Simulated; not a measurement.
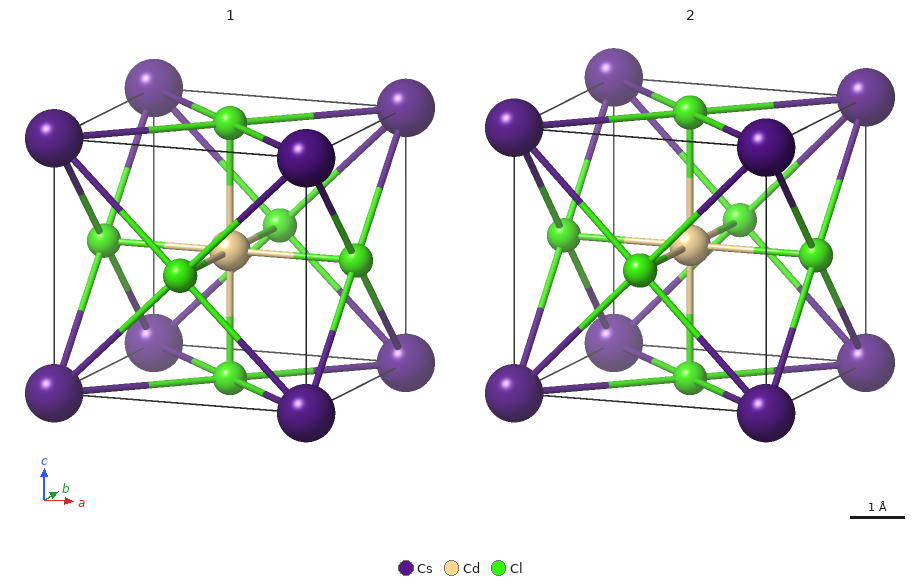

Two geometries of solid CsCdCl₃ (set up in Pm-3m): one is the relaxed structure, the other was perturbed away from it. A ball-and-stick model of the cell of the calculation, seen slightly off an axis.

Theory: DFT LDA, scalar-relativistic, plane waves, PAW. (plane-wave cutoff 420 eV; k-point mesh 6 × 6 × 6; occupations gaussian; smearing width 0.02 eV; no spin polarisation)

Which is the distorted one, and what does the distortion cost?

Structure 1 is the perturbed one. Strain along c alone, −4.0 %, is applied. Symmetry leaves the atoms no freedom, so this is a single point. It costs 12.2 meV per atom. Pressure: 0.0 GPa before, 2.1 GPa after. The principal stresses (compression positive) are 3.9 GPa along c and 1.2 GPa across it. All forces vanish by symmetry. Some distances before and after: Cd–Cl 2.556 → 2.454 to 2.556 Å, Cl–Cs 3.615 → 3.543 to 3.615 Å. The space group (tolerance 0.01 Å) goes from Pm-3m (No. 221) to P4/mmm (No. 123).

Of two of the runs behind this (LDA single point; inputs of 5 atoms), the shorter took 4.8 s of wall time and the longer 9.7 s, on one thread of Arm Neoverse V1 or Arm Neoverse V2. The hosts were shared with other jobs. The program was a development build.
